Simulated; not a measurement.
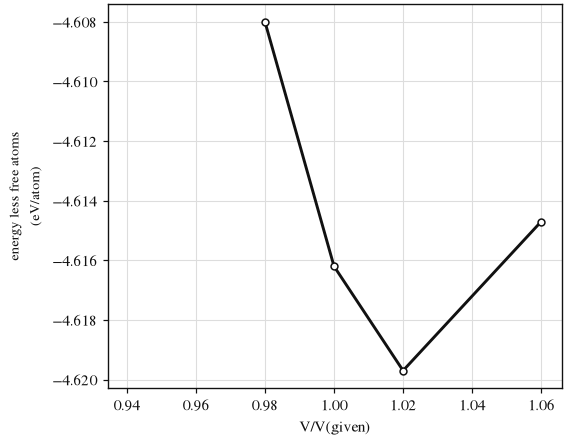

Plotted: energy less free atoms against V/V(given) for LiPt, space group P-6m2 (No. 187).

Cell as given: a = 2.728 Å, b = 2.728 Å, c = 4.226 Å, α = 90.00°, β = 90.00°, γ = 120.00°; 2 atoms.

How it was computed, with an electronic-structure code: periodic Kohn-Sham DFT of a crystal at fixed atoms, scaled to the stated factor times the given cell, energy less spherical unpolarised free atoms. Level: PBE.

method all-electron LAPW; relativity scalar; k mesh 17×17×10; occupations Fermi–Dirac; smearing width 0.03 eV; basis error target 0.25 (meV/atom); nucleus Gaussian.

V(given) is 13.62 Å³/atom.

The point at V/V(given) 0.941 is left out of the plot. What does the calculation give there?

```
V/V(given)  energy less free atoms (eV/atom)
     0.941                           -4.5756
```

Caveats: no spin-orbit coupling on heavy atoms; shape and atomic fractions are frozen while scaling, which makes layered, chain and framework solids too stiff.

Run times: 5 timed runs behind this (inputs of 2 atoms) took 80 to 90 s of wall time each (median 84 s), on one thread (processor not recorded). The program was a development build.
